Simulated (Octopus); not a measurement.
System: fcc Os, space group Fm-3m, 1 atom in the primitive cell. The cell is scaled at fixed shape and fractional positions; at the middle volume, cubic a = 3.890 Å. Computed with Octopus 16.4: PBE, pseudodojo_pbe (PseudoDojo 0.5, PBE), no spin polarisation, no spin-orbit coupling, 12×12×12 k mesh, Fermi-Dirac smearing of 0.05 eV.

It is a metal. At 14.72 Å³/atom some levels near the Fermi level are L double above at +2.22 eV, L single below at −0.31 eV, W single below at −0.81 eV and Γ band bottom at −10.47 eV (named by k point, degeneracy and side).

Q: How does each level move against the Fermi level from 13.83 Å³/atom to 15.60 Å³/atom?

A: L double above goes from +2.47 to +2.01 eV, L single below goes from −0.32 to −0.27 eV, W single below goes from −0.91 to −0.73 eV and Γ band bottom goes from −11.01 to −9.98 eV. The Fermi level lies 11.01 eV above the band bottom at the smallest volume and 9.98 eV at the largest, a power law of about V^−0.82.

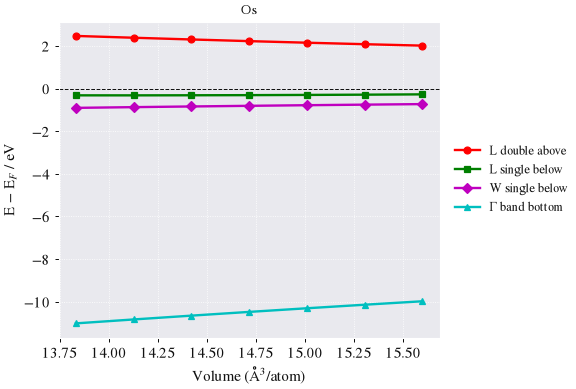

Levels at named k points against volume, from the Fermi level of each run. Each is named by its point, its degeneracy (spin aside) and its side of the Fermi level at the middle volume, where it is the nearest level on that side; the band bottom is the lowest valence level above the core-like shells.

| volume | L double above (eV) | L single below (eV) | W single below (eV) | Γ band bottom (eV) |
| --- | --- | --- | --- | --- |
| 13.83 Å³/atom | 2.47 | −0.32 | −0.91 | −11.01 |
| 14.13 Å³/atom | 2.38 | −0.32 | −0.87 | −10.83 |
| 14.42 Å³/atom | 2.30 | −0.32 | −0.84 | −10.65 |
| 14.72 Å³/atom | 2.22 | −0.31 | −0.81 | −10.47 |
| 15.01 Å³/atom | 2.15 | −0.30 | −0.78 | −10.30 |
| 15.30 Å³/atom | 2.08 | −0.29 | −0.76 | −10.14 |
| 15.60 Å³/atom | 2.01 | −0.27 | −0.73 | −9.98 |

Spin-orbit coupling is left out, which matters for Os. This isn't the form of Os at room conditions, which is hcp. The Fermi level is that of this mesh and smearing.

Wall-clock times: PBE single point, 2.8 min; PBE equation of state (6 runs), 3.5 to 3.7 min each. They ran on one thread of Arm Neoverse V2. Launch command: `OMP_NUM_THREADS=1 octopus > out.log`. This isn't a like-for-like benchmark. The hosts were shared with other jobs, which can slow a run.
